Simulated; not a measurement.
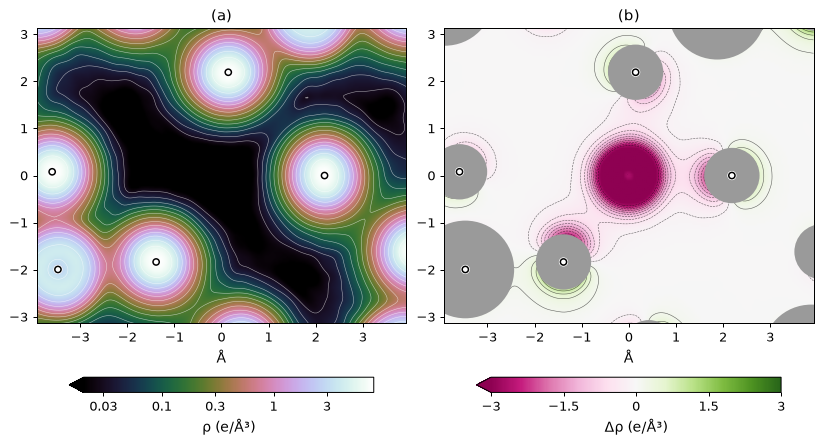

A point defect in ZrO2, in a 48-site supercell (relaxed): (a) valence pseudo-density and (b) its difference from the perfect crystal, on a plane through the defect site (centre) and two of its neighbours; periodic copies of the defect may show near the edges. Circles mark nuclei; grey discs cover the cores in (b).

Host space group Pnma; k mesh 2×2×1, Gaussian smearing of 0.05 eV; spin-polarised. The host cell comes from a database of computed structures, not from a measurement. Periodic copies of the defect are only 6.9 Å apart, so its states may overlap. The defect started at one place with small seeded moments; other sites and spin states weren't tried.

These are results of DFT PBE, scalar-relativistic, plane waves, PAW, not measurements.

> Which defect is it: interstitial Li, a zirconium vacancy or an oxygen vacancy?

A zirconium vacancy: the site holds no atom, and the density that its bonds or shells gave is missing. Counted by group (filled d shells left out), the cell holds 4 valence electrons fewer than the perfect one, and a moment of 4.0 μB.

Run times: 2 min (neutral defect) and 6.9 s (perfect supercell), on 4 threads of Intel(R) Xeon(R) Platinum 8488C (Sapphire Rapids) (shared host).
